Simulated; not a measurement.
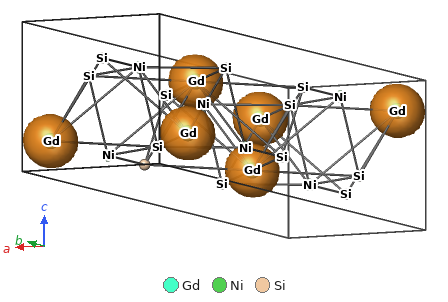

Figure 1: GdSi2Ni. Isosurfaces of the magnetisation density (up minus down) at +1 (orange) and −1 e/Å³ (purple), seen at an oblique angle. Sticks mark near contacts.

Space group Cmcm; a cell that goes back to a database of computed crystals (as listed there, or changed since), not necessarily the ambient phase; spin-polarised.

These are results of DFT PBEsol, scalar-relativistic, plane waves, PAW, not measurements.

Core electrons are frozen (PAW), and the valence fields are smoothed inside the atomic spheres.

### Where is the spin, and how is it ordered?

The largest spin moments sit on Gd: +6.9 μB (×4) in one cell of 16 atoms: parallel moments (a ferromagnetic arrangement) in this solution. The cell of the calculation (8 atoms) carries 14.0 μB of net spin moment. Only one sign reaches the isovalue.

The PBEsol cell relaxation behind this (8 atoms in its input) needed 2 min on 8 threads of Intel Xeon Platinum 8259CL (Skylake/Cascade Lake), with a peak memory of 1.7 GiB. The host was shared, so the time is rough. The program was a development build.
